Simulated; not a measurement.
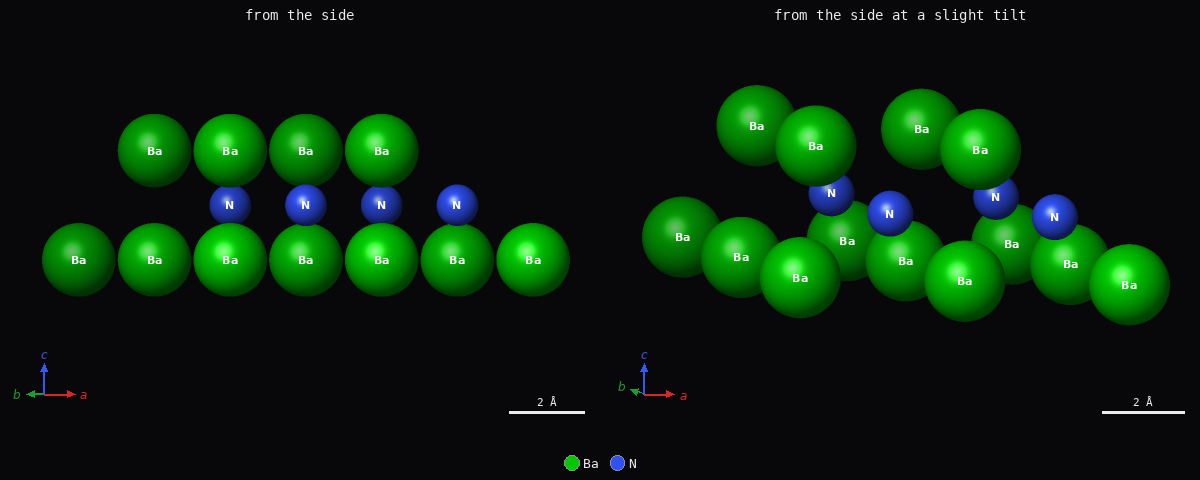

A spheres-only picture of a periodic sheet, seen from the side and from the side at a slight tilt. The surface normal points up in side views; the vacuum is left out. 2×2 cells are drawn in the plane, with atoms at the edges repeated.

The cell holds 2 Ba, 1 N.

Q: Which elements lie outermost on each side?

A: The top face ends in Ba, the bottom face in Ba. The two faces are alike.

Q: Give the thickness from the bottom atom to the top atom.

A: About 2.9 Å from the lowest to the highest atom.

Q: What is the stacking of atomic planes, top to bottom?

A: Three planes: Ba / N / Ba.

The cell started as a structure as deposited in the Crystallography Open Database, from which a slab or single sheet was cut. The cell was then strained or its atoms displaced on purpose. The atoms were relaxed in a fixed cell with DFT PBE+D3(BJ), scalar-relativistic, plane waves, PAW.

Cost: the PBE+D3(BJ) relaxation behind this (3 atoms in its input) took 32 s of wall time on one thread (processor not recorded). The program was a development build.
